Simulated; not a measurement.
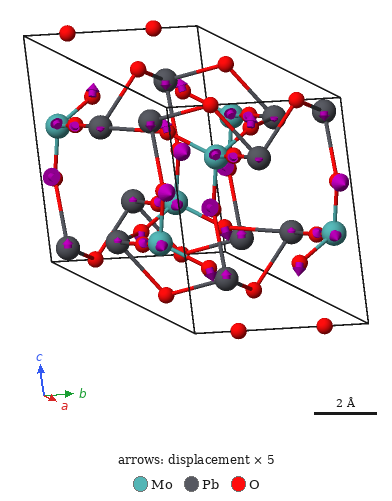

A relaxation of crystalline MoPb2O5 (built on the database structure type). The starting structure is drawn; purple arrows show the displacements (the part carried along by the change of the cell is left out), magnified 5 times.

Style: ball-and-stick. Shown: the conventional cell (2 times the calculation's cell), slightly off an axis. Lengths and directions refer to the drawn axes.

The calculation used an electronic-structure code, DFT, r2SCAN, plane waves, PAW.

Input file:
```yaml
crystal:
  lattice:
    - [7.2007011524, -2.970775709, 0.0726202188]
    - [7.2007011524, 2.970775709, 0.0726202188]
    - [-2.8991493538, 0.0, 6.9343423276]
  atoms:
    - { symbol: Mo, position: [0.827225309, 0.827225309, 0.3446772592] }
    - { symbol: Mo, position: [0.172774691, 0.172774691, 0.6553227408] }
    - { symbol: Pb, position: [0.5111191635, 0.5111191635, 0.2495802889] }
    - { symbol: Pb, position: [0.4888808365, 0.4888808365, 0.7504197111] }
    - { symbol: Pb, position: [0.1346298739, 0.1346298739, 0.103896147] }
    - { symbol: Pb, position: [0.8653701261, 0.8653701261, 0.896103853] }
    - { symbol: O, position: [0.7476940077, 0.2523059923, 0.0] }
    - { symbol: O, position: [0.2523059923, 0.7476940077, 0.0] }
    - { symbol: O, position: [0.6965193119, 0.6965193119, 0.2976010018] }
    - { symbol: O, position: [0.3034806881, 0.3034806881, 0.7023989982] }
    - { symbol: O, position: [0.9053710264, 0.3834986979, 0.7668573127] }
    - { symbol: O, position: [0.6165013021, 0.0946289736, 0.2331426873] }
    - { symbol: O, position: [0.8986833873, 0.8986833873, 0.5990536725] }
    - { symbol: O, position: [0.1013166127, 0.1013166127, 0.4009463275] }
    - { symbol: O, position: [0.3834986979, 0.9053710264, 0.7668573127] }
    - { symbol: O, position: [0.0946289736, 0.6165013021, 0.2331426873] }
kpoints:
  mp_grid: { grid: [4, 4, 4] }
hamiltonian:
  xc: r2scan
scf:
  occupations: { method: fermi_dirac, width: 0.02 }
relax:
  f_tol: 0.005
  cell: {}
```

Question: What did the optimiser do to the structure, and how much energy did it gain?

Answer: The largest moves relative to the cell, 0.17 Å, are those of O13 and O14. O13 goes along +a. By element the largest moves are O 0.17 Å, Mo 0.08 Å, Pb 0.06 Å. Cell: a 14.402 → 14.259 Å (−1.0 %), b 5.942 → 5.817 Å (−2.1 %), c 7.516 → 7.357 Å (−2.1 %), β 112.1° → 113.5°. Volume −6.1 %. Among the contacts that change: Pb3–O12 2.689 → 2.623 Å, Pb3–O7 2.342 → 2.311 Å, Pb3–O9 2.556 → 2.568 Å, Mo1–O12 1.773 → 1.762 Å. Bond angles that change, for instance: Mo1–O13–Pb6 137.5° → 130.5°, O7–Pb5–O14 83.2° → 80.5°, Mo1–O9–Pb3 176.9° → 179.4°. The space group stays C2/m (No. 12). The energy falls by 8.8 meV per atom in 8 accepted moves (9 points after the start). The largest force component goes from 0.36 to 0.0041 eV/Å. The pressure goes from −3.24 to 0.02 GPa. The SCF was repeated once at an unchanged geometry on a basis and grid sized afresh for the cell, which shifted the energy by 0.4 meV per atom at most. The run took 39 s on 1 × NVIDIA H100 80GB HBM3 with 2 threads of AMD EPYC 7R13 Processor (Zen 3) (shared host), peak memory 1.2 GiB.
